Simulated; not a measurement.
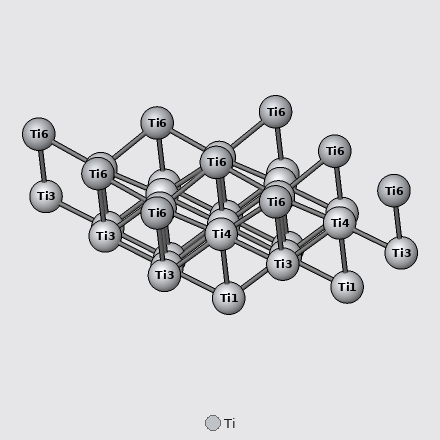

The system is CO on a Ti(111) slab cut from the Im-3m phase, its upper half relaxed before the scan (6 atoms of substrate and one adsorbate in a 1 × 1 cell); the picture shows it without the atoms that are moved over the map. 
- CO (O end down) is moved over the surface cell at a fixed height above a rigid substrate; the origin of the map has the adsorbate above Ti6; the height is held at 3.60 Å.
- Places are given modulo a cell vector. The map is drawn in real space over the plane of the surface.
- Grid: 6 × 6 points; 10 points were computed and 26 follow by symmetry.
- Energies are in meV, from the lowest grid point.
- With one adsorbate in each 1 × 1 cell, its nearest image is 4.5 Å away, so neighbouring adsorbates interact. At a fixed height the lowest place need not be the adsorption site. The runs have no spin polarisation; a magnetic state may lie lower.
- Computed with DFT PBE+D3(BJ), scalar-relativistic, plane waves, PAW. Settings: cutoff 420 eV, k-mesh 6×6×1, gaussian smearing 0.1 eV, no spin polarisation.

Range: position of O7 along the first surface vector from 0.000 to 0.833; position of O7 along the second surface vector from 0.000 to 0.833.

Predict the map.

The lowest grid point is at the top site over a surface Ti atom, (0/6, 0/6) of the cell vectors. It is the only kind of minimum in the scanned range. The highest grid point, a threefold hollow over a second-layer Ti atom, (2/6, 4/6) of the cell vectors, lies 36.9 meV above the lowest. On the interpolated surface the easiest way out of the lowest well to its copy in the next cell or period passes a barrier of about 31 meV.

```csv
"second ↓, first →",0/6,1/6,2/6,3/6,4/6,5/6
5/6,8.4,21.2,33.0,33.0,21.2,8.4
4/6,24.3,33.0,36.9,33.0,24.3,19.6
3/6,31.8,33.0,33.0,31.8,30.0,30.0
2/6,24.3,21.2,24.3,30.0,32.7,30.0
1/6,8.4,8.4,19.6,30.0,30.0,19.6
0/6,0.0,8.4,24.3,31.8,24.3,8.4
```

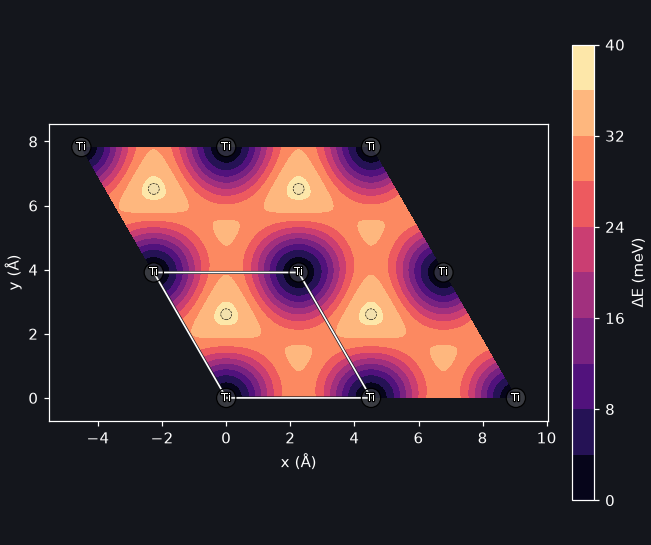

In the figure: filled contours, labelled circles for the atoms of the top layer and small ones for the second layer, the outline of one cell of the 2 × 2 shown. Between grid points the surface is interpolated.

Time for the 10 points that were run: 9.7 min on 1 thread of AMD EPYC 7R43 64-Core Processor (Zen 3), with other jobs on the host.

PAW datasets: the set soft_1.
